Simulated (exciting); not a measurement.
**LuBi: 7 runs along one coordinate**

System: LuBi (Fm-3m, 2 atoms in the cell).
Method: Kohn-Sham DFT of a periodic cell, PBEsol, all-electron LAPW+lo, shipped species files, no spin polarisation (exciting sodium).

The 7 runs differ only in the geometry, by an even scaling of the cell at fixed fractional positions. The structure derives from a Materials Project entry.

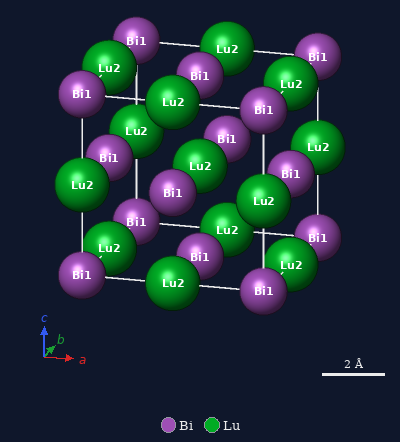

Figure 1. The structure of run 4 (spheres-only view of the cell 4 times as large as that of the calculation, set on its symmetry axes, seen at an oblique angle; atoms are numbered from 1 in the order of the input). An atom can appear more than once, as a periodic image.

### Input of run 4
```
<input>
  <title>LuBi</title>
  <structure speciespath="./" tshift="false">
    <crystal scale="1">
      <basevect>0.000000000000 5.861868058163 5.861868058163</basevect>
      <basevect>5.861868058163 0.000000000000 5.861868058163</basevect>
      <basevect>5.861868058163 5.861868058163 0.000000000000</basevect>
    </crystal>
    <species speciesfile="Bi.xml" rmt="2.3">
      <atom coord="0.000000000000 0.000000000000 0.000000000000"/>
    </species>
    <species speciesfile="Lu.xml" rmt="2.3">
      <atom coord="0.500000000000 0.500000000000 0.500000000000"/>
    </species>
  </structure>
  <groundstate do="fromscratch" ngridk="8 8 8" rgkmax="9" gmaxvr="14" lmaxapw="10" lmaxmat="10" lmaxvr="8" xctype="GGA_PBE_SOL" stype="Fermi Dirac" swidth="0.00183747" nempty="10" ValenceRelativity="iora*" epsengy="1e-05" epspot="1e-05" maxscl="60" tforce="true" outputlevel="normal"/>
  <properties>
    <chargedensityplot>
      <plot3d>
        <box grid="22 22 22">
          <origin coord="0 0 0"/>
          <point coord="1 0 0"/>
          <point coord="0 1 0"/>
          <point coord="0 0 1"/>
        </box>
      </plot3d>
    </chargedensityplot>
    <elfplot>
      <plot3d>
        <box grid="22 22 22">
          <origin coord="0 0 0"/>
          <point coord="1 0 0"/>
          <point coord="0 1 0"/>
          <point coord="0 0 1"/>
        </box>
      </plot3d>
    </elfplot>
    <exccplot>
      <plot3d>
        <box grid="22 22 22">
          <origin coord="0 0 0"/>
          <point coord="1 0 0"/>
          <point coord="0 1 0"/>
          <point coord="0 0 1"/>
        </box>
      </plot3d>
    </exccplot>
  </properties>
</input>
```

Command:
```bash
OMP_NUM_THREADS=1 exciting_smp
```

Lattice vectors (Å) and fractional positions of run 4:
```
   0.000000    3.101967    3.101967
   3.101967    0.000000    3.101967
   3.101967    3.101967    0.000000
Bi  0.000000  0.000000  0.000000
Lu  0.500000  0.500000  0.500000
```

Run 6 has the same physical settings and fractional positions; its lattice vectors (Å) are:
```
   0.000000    3.142787    3.142787
   3.142787    0.000000    3.142787
   3.142787    3.142787    0.000000
```

### Results, with one run withheld

| run | volume per atom (Å³) | free energy per atom, from the lowest run given (meV) |
| --- | --- | --- |
| 1 | 28.057 | 4.59 |
| 2 | 28.654 | 0.00 |
| 3 | 29.251 | 1.26 |
| 4 | 29.848 | 5.94 |
| 5 | 30.445 | 15.72 |
| 6 | 31.042 | ? |
| 7 | 31.639 | 43.99 |

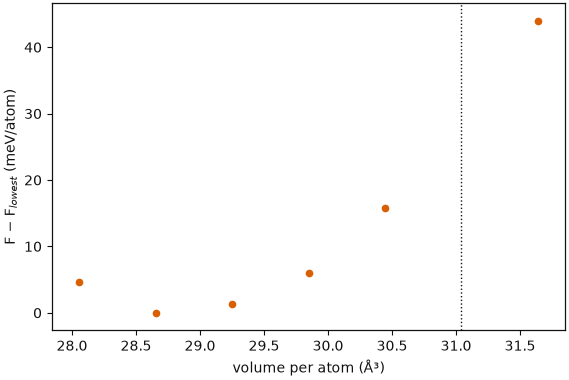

Figure 2. Free energy per atom of the runs given; the dotted line marks run 6.

Estimate the energy of run 6 from the others.

A cubic polynomial in V^(−2/3) (the Birch–Murnaghan form), fitted to the 6 runs given, misses them by at most 0.34 meV per atom. With x = V^(−2/3) − 0.10448 Å⁻², it reads F = 3.6523 − 4127.5 x + 1.1072e+06 x² + 9.1752e+06 x³ (meV per atom). At run 6 it gives 28.30 meV per atom, and the run itself gives 27.50. The fit has its minimum at 28.853 Å³ per atom, where V d²F/dV² gives 64.6 GPa: the bulk modulus at this level, since symmetry fixes the shape and the positions.

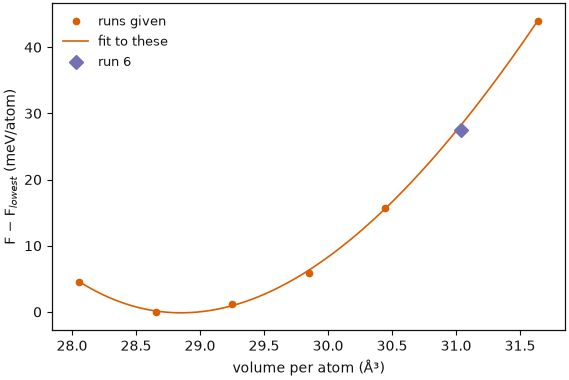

Figure 3. The fit and the withheld run.

### Some lines of the output (run 6)
```
[...]
 DOS at Fermi energy (states/Ha/cell)       :        11.40634016
 Absolute change in total energy   (target) :  0.789099E-04  ( 0.100000E-04)
 Total energy                               :    -36152.57831259
 DOS at Fermi energy (states/Ha/cell)       :        11.40637873
 Absolute change in total energy   (target) :  0.237997E-04  ( 0.100000E-04)
 Total energy                               :    -36152.57830804
 Fermi energy                               :         0.26789890
 DOS at Fermi energy (states/Ha/cell)       :        11.40639595
 Absolute change in total energy   (target) :  0.455132E-05  ( 0.100000E-04)
 Total energy                               :    -36152.57830794
 DOS at Fermi energy (states/Ha/cell)       :        11.40639462
 Absolute change in total energy   (target) :  0.993386E-07  ( 0.100000E-04)
 Total energy                               :    -36152.57830947
 DOS at Fermi energy (states/Ha/cell)       :        11.40639373
```

Notes: Spin–orbit coupling is left out, which matters for Bi.

Wall-clock times with 2 atoms in the input: PBEsol equation of state (6 runs), 61 to 74 s each; PBEsol single point, 82 s. They ran on one thread of Intel Xeon 6975P-C (Granite Rapids). Each time covers all that its run computed. The hosts were shared with other jobs, which can slow a run.
